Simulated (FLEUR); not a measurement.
## In: 5 runs along one coordinate

System: In (Im-3m, 1 atom in the cell).
Method: Kohn-Sham DFT of a periodic cell, PBE, all-electron, spin-polarised (FLEUR MaX-R8.1 (later development tree)).

The 5 runs differ only in the geometry, by an even scaling of the cell at fixed fractional positions. The structure derives from a Materials Project entry.

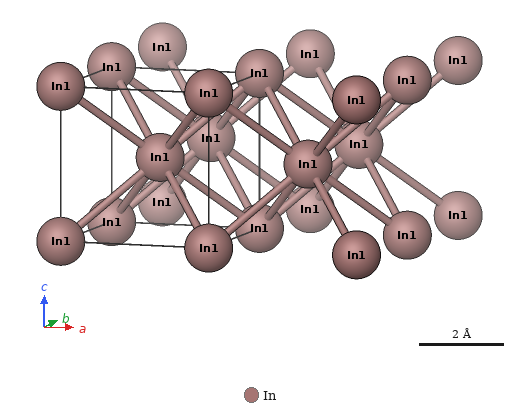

Figure 1. The structure of run 3 (ball-and-stick view of the cell 2 times as large as that of the calculation, set on its symmetry axes, repeated 2 × 2 × 1, seen slightly off an axis; atoms are numbered from 1 in the order of the input).

**Input of run 3**
```
<?xml version="1.0" encoding="UTF-8" standalone="no"?>
<fleurInput fleurInputVersion="0.39">
   <comment>
      In                                                                                                  
   </comment>
   <calculationSetup>
      <cutoffs Kmax="3.8" Gmax="11.8" GmaxXC="11.8" numbands="0"/>
      <scfLoop itmax="60" minDistance="0.00001" maxIterBroyd="15" imix="Anderson" alpha="0.05" precondParam="0.0" spinf="2.0" sdNocoIR="T"/>
      <coreElectrons ctail="T" frcor="F" kcrel="0" coretail_lmax="0"/>
      <xcFunctional name="pbe" relativisticCorrections="F"/>
      <magnetism jspins="2"/>
      <soc l_soc="F" theta="0.0" phi="0.0" spav="F"/>
      <expertModes spex="0" secvar="F"/>
      <geometryOptimization l_f="F" forcealpha="1.0" forcemix="BFGS" epsdisp="0.00001" epsforce="0.00001"/>
      <ldaU l_linMix="F" mixParam="0.05" spinf="1.0"/>
   </calculationSetup>
   <cell>
      <bzIntegration valenceElectrons="21.0" mode="gauss" fermiSmearingEnergy="0.00183747">
         <kPointListSelection listName="default-1"/>
         <!-- k-points included here -->
         <xi:include xmlns:xi="http://www.w3.org/2001/XInclude" href="kpts.xml"> </xi:include>
      </bzIntegration>
      <!-- symmetry operations included here -->
      <xi:include xmlns:xi="http://www.w3.org/2001/XInclude" href="sym.xml"> </xi:include>
      <bulkLattice scale="1.0000000000">
         <bravaisMatrix>
            <row-1>   -3.5574571262468848     3.5574571262468848     3.5574571262468848</row-1>
            <row-2>    3.5574571262468848    -3.5574571262468848     3.5574571262468848</row-2>
            <row-3>    3.5574571262468848     3.5574571262468848    -3.5574571262468848</row-3>
         </bravaisMatrix>
      </bulkLattice>
   </cell>
   <atomSpecies>
      <species name="Indium (In.500" element="In" atomicNumber="49">
         <mtSphere radius="2.66" gridPoints="879" logIncrement="0.015"/>
         <atomicCutoffs lmax="11" lnonsphr="8"/>
         <electronConfig flipSpins="F">
            <coreConfig>(1s1/2) (2s1/2) (2p1/2) (2p3/2) (3s1/2) (3p1/2) (3p3/2) (3d3/2) (3d5/2)</coreConfig>
            <valenceConfig>(4s1/2) (4p1/2) (4p3/2) (5s1/2) (4d3/2) (4d5/2) (5p1/2) (5p3/2)</valenceConfig>
            <stateOccupation state="(5p1/2)" spinUp="0.1666666666667" spinDown="0.1666666666667"/>
            <stateOccupation state="(5p3/2)" spinUp="0.5833333333333" spinDown="0.0833333333333"/>
         </electronConfig>
         <energyParameters s="5" p="5" d="4" f="4"/>
         <lo type="SCLO" l="0" n="4" eDeriv="0"/>
         <lo type="SCLO" l="1" n="4" eDeriv="0"/>
         <lo type="SCLO" l="1" n="4" eDeriv="1"/>
         <lo type="SCLO" l="2" n="4" eDeriv="2"/>
         <lo type="SCLO" l="3" n="4" eDeriv="2"/>
      </species>
   </atomSpecies>
   <atomGroups>
      <atomGroup species="Indium (In.500">
         <relPos label="                   1">.0000000000 .0000000000 .0000000000</relPos>
         <force calculate="T" relaxXYZ="TTT"/>
      </atomGroup>
   </atomGroups>
   <output dos="F" band="F" slice="F">
      <checks vchk="F" cdinf="F"/>
      <bandDOS minEnergy="-.5*Htr" maxEnergy="0.5*Htr" sigma="0.015" storeEVData="T"/>
      <vacuumDOS vacdos="F" integ="F" star="F" nstars="0" locx1="0.0" locy1="0.0" locx2="0.0" locy2="0.0" nstm="0" tworkf="0.0"/>
      <unfoldingBand unfoldBand="F" supercellX="1" supercellY="1" supercellZ="1"/>
      <plotting iplot="0" polar="F">
         <plot TwoD="T" vec1="  1.0  0.0  0.0" vec2="  0.0  1.0  0.0" vec3="  0.0  0.0  1.0" zero="  0.0  0.0  0.0" file="plot"/>
      </plotting>
      <chargeDensitySlicing numkpt="0" minEigenval="0.0" maxEigenval="0.0" nnne="0" pallst="F"/>
      <specialOutput eonly="F"/>
      <moessbauerParams electricFieldGradient="T" isomerShift="T" coreHyperfine="T" valenceHyperfine="T"/>
      <magneticCircularDichroism mcd="F" energyLo="-10.0" energyUp="0.0"/>
   </output>
  <!-- We include the file relax.xml here to enable relaxations (see documentation) -->
  <xi:include xmlns:xi="http://www.w3.org/2001/XInclude" href="relax.xml"> <xi:fallback/> </xi:include>
</fleurInput>
```

Command:
```bash
inpgen -f crystal.txt -profile fastHighL; fleur_MPI
```

Run 4 has the same physical settings and fractional positions; its lattice vectors (Å) are:
```
  -1.907298    1.907298    1.907298
   1.907298   -1.907298    1.907298
   1.907298    1.907298   -1.907298
```

**Results, with one run withheld**

| run | volume per atom (Å³) | free energy per atom, from the lowest run given (meV) |
| --- | --- | --- |
| 1 | 25.085 | 32.32 |
| 2 | 25.618 | 20.39 |
| 3 | 26.686 | 5.55 |
| 4 | 27.753 | ? |
| 5 | 28.287 | 0.00 |

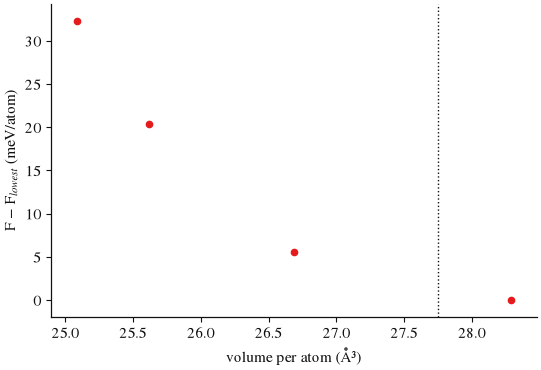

Figure 2. Free energy per atom of the runs given; the dotted line marks run 4.

Fit the runs given and predict run 4.

A quadratic polynomial in V^(−2/3) (the Birch–Murnaghan form), fitted to the 4 runs given, misses them by at most 0.16 meV per atom. With x = V^(−2/3) − 0.11287 Å⁻², it reads F = 8.8365 + 4238.5 x + 4.9046e+05 x² (meV per atom). At run 4 it gives −0.18 meV per atom, and the run itself gives −0.45. The fit has its minimum at 27.962 Å³ per atom, where V d²F/dV² gives 29.4 GPa: the bulk modulus at this level, since symmetry fixes the shape and the positions.

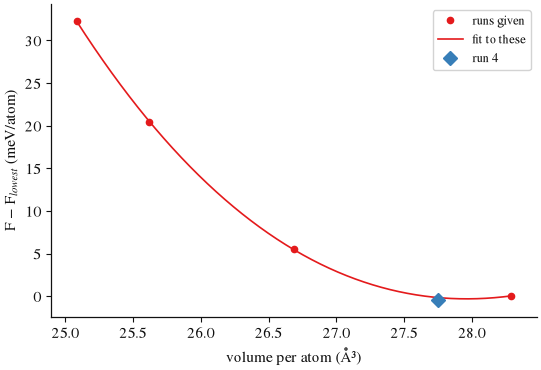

Figure 3. The fit and the withheld run.

**Output (run 4)**
```
Welcome to FLEUR        (www.flapw.de)
      MaX-Release 8.1          (www.max-centre.eu)

 ========== k-point set info ==========
 Selected k-point list: default-1
 k-point list type: mesh
 10 x 10 x 10
 Number of k points: 47

 ------------Calculation Setup---------------------------
 Number of MPI-tasks      :            1
 Number of PE/node        :            1
 Number of OMP-threads    :            1
 Most efficient MPI parallelization for:
           1          47
 Additional eigenvalue parallelization possible
 Number of basis functions:          223
 Approximate size of matrices (H+S) per k-point:         0.001 GB
 --------------------------------------------------------

 Iteration:     1   Distance:       3.38481858 me/bohr^3

 Iteration:     2   Distance:       3.13109917 me/bohr^3

 Iteration:     3   Distance:       1.54365038 me/bohr^3

 Iteration:     4   Distance:       0.87914116 me/bohr^3

 Iteration:     5   Distance:       0.25401348 me/bohr^3

 Iteration:     6   Distance:       0.12988382 me/bohr^3

 Iteration:     7   Distance:       0.10649290 me/bohr^3

 Iteration:     8   Distance:       0.06352868 me/bohr^3

 Iteration:     9   Distance:       0.06181074 me/bohr^3

 Iteration:    10   Distance:       0.05213704 me/bohr^3

 Iteration:    11   Distance:       0.02051331 me/bohr^3

 Iteration:    12   Distance:       0.01103188 me/bohr^3

 Iteration:    13   Distance:       0.00271317 me/bohr^3

 Iteration:    14   Distance:       0.00218627 me/bohr^3

 Iteration:    15   Distance:       0.00085969 me/bohr^3

 Iteration:    16   Distance:       0.00083980 me/bohr^3

 Iteration:    17   Distance:       0.00032726 me/bohr^3

 Iteration:    18   Distance:       0.00010045 me/bohr^3

 Iteration:    19   Distance:       0.00002595 me/bohr^3

 Iteration:    20   Distance:       0.00002112 me/bohr^3

 Iteration:    21   Distance:       0.00000425 me/bohr^3

 ********************************************************************
 Run finished successfully
 Stop message:
   all done
 ********************************************************************
```

Cost: 5 timed runs behind this (PBE equation of state) needed 23 to 31 s of wall time each (median 26 s), on one thread of Arm Neoverse V2. The hosts were shared with other jobs, which can slow a run.
